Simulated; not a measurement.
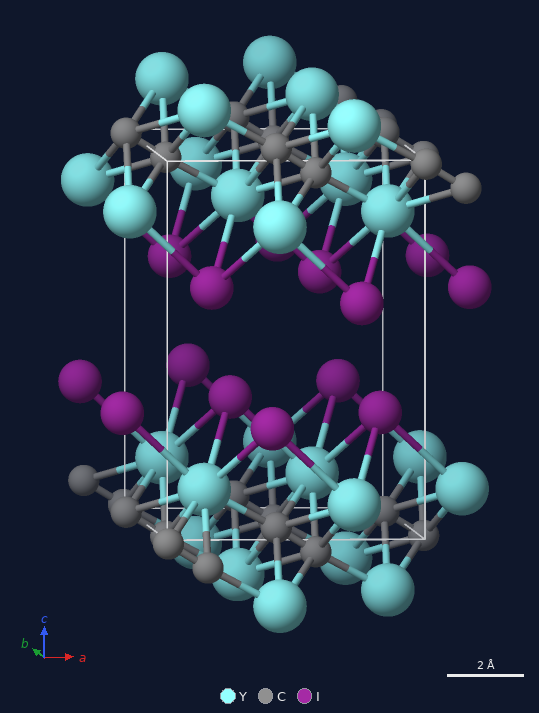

Shown here is a ball-and-stick view of the crystal, taken slightly off an axis. The box is the conventional unit cell; atoms on or close to its faces, edges and corners are drawn wherever they repeat. The first bonded neighbours in the surrounding cells are also shown.

Bond cut-offs: C–C up to 1.76 Å, C–Y up to 2.94 Å, I–Y up to 3.88 Å (cut-off distances).

The composition is YC I.

### Describe the environment of the C atoms.

Each C has five Y and one C (about 2.3 to 2.7 Å to Y, 1.3 Å to C).

### Describe the environment of the I atoms.

Each I has three Y in a trigonal pyramidal arrangement at about 3.1 to 3.2 Å.

### What extended units do the bonds make?

The contacts within bonding distance build YCI layers parallel to (001).

Starting structure: a structure as deposited in the Crystallography Open Database. It is drawn as it came out of a relaxation with the program, DFT PBE+D3(BJ), scalar-relativistic, plane waves, PAW.

Timing: the PBE+D3(BJ) cell relaxation behind this (6 atoms in its input) took 3.6 min of wall time on one thread (processor not recorded). The program was a development build.
